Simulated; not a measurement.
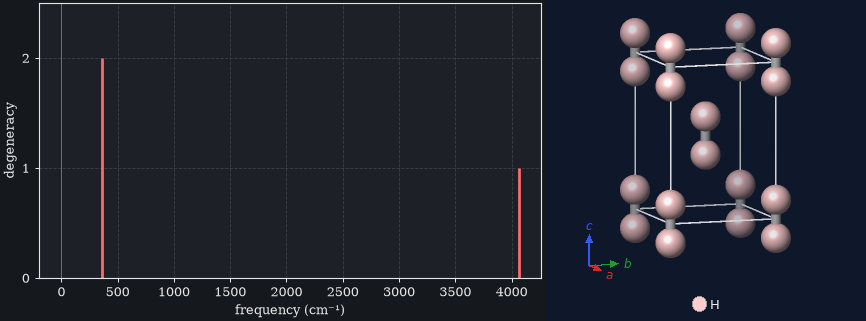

The plot gives the computed zone-centre optical phonon frequencies (the three acoustic modes are left out) for H, space group I4/mmm (No. 139). The conventional cell is drawn beside the plot.

Structure:
```yaml
crystal:
  lattice:
    - [-1.10211, 1.10211, 1.56904]
    - [1.10211, -1.10211, 1.56904]
    - [1.10211, 1.10211, -1.56904]
  atoms:
    - { symbol: H, position: [0.87830, 0.87830, 0.00000] }
    - { symbol: H, position: [0.12170, 0.12170, 0.00000] }
```

Calculation: infrared-active and silent optical phonons at the zone centre of an insulator with atoms at rest in the given cell, intensity summed over the level, zero macroscopic field, imaginary frequencies are negative; PAW. Level: LDA, no spin polarisation.

- wave cutoff: 420 eV
- k mesh: 12×12×12
- occupations: fixed
- pressure: 20 GPa

**Are there unstable modes?**

No frequency is imaginary, so the structure is stable to these displacements (zone-boundary modes weren't tested here).

**What is the highest frequency?**

The highest mode lies at 4061.6 cm⁻¹.

The computed values:

```json
{"frequency (cm⁻¹)": "357.0", "degeneracy": "2"}
{"frequency (cm⁻¹)": "4061.6", "degeneracy": "1"}
```

Timing: the LDA phonon run behind this took 7.1 s (wall time) on one thread (processor not recorded). The program was a development build.
